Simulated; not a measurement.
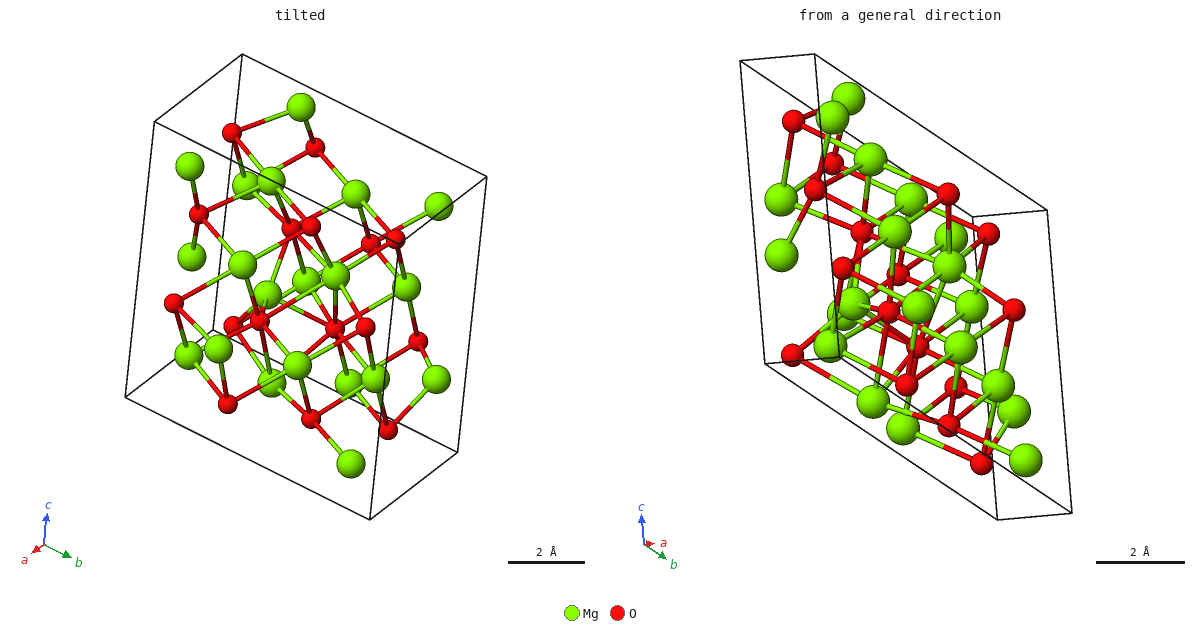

Structure drawing (ball-and-stick), viewed slightly off an axis and from a general direction. The supercell is drawn as a box. The host is MgO, in a cell of 32 sites, and the cell carries a charge of +1.

> How does this supercell depart from the perfect host?

An interstitial magnesium atom. It is bonded to four O at about 1.9 to 2.0 Å.

Calculation details: DFT PBE, scalar-relativistic, plane waves, PAW; a cutoff energy of 420 eV, a 2×2×2 mesh of k-points, Gaussian smearing of 0.01 eV, collinear spins.

> Does a spin moment come with the defect?

Yes, a net moment of 1.0 μB per cell in this solution.

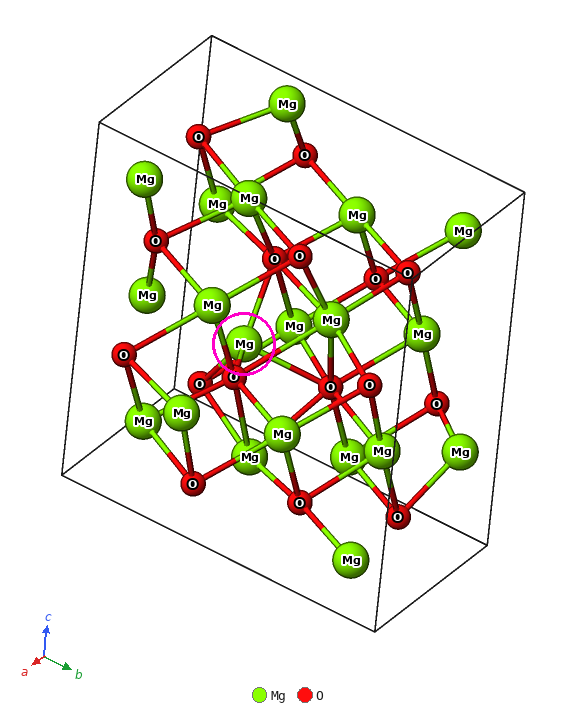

The same cell with a ring at the defect's site.

The atoms were relaxed in the host's cell with DFT PBE, scalar-relativistic, plane waves, PAW.

Run time: the PBE relaxation behind this (33 atoms in its input) needed 1.7 min of wall time on 4 threads of Intel Xeon Platinum 8488C (Sapphire Rapids), with a peak memory of 1.4 GiB. The machine was shared with other jobs. The program was a development build.
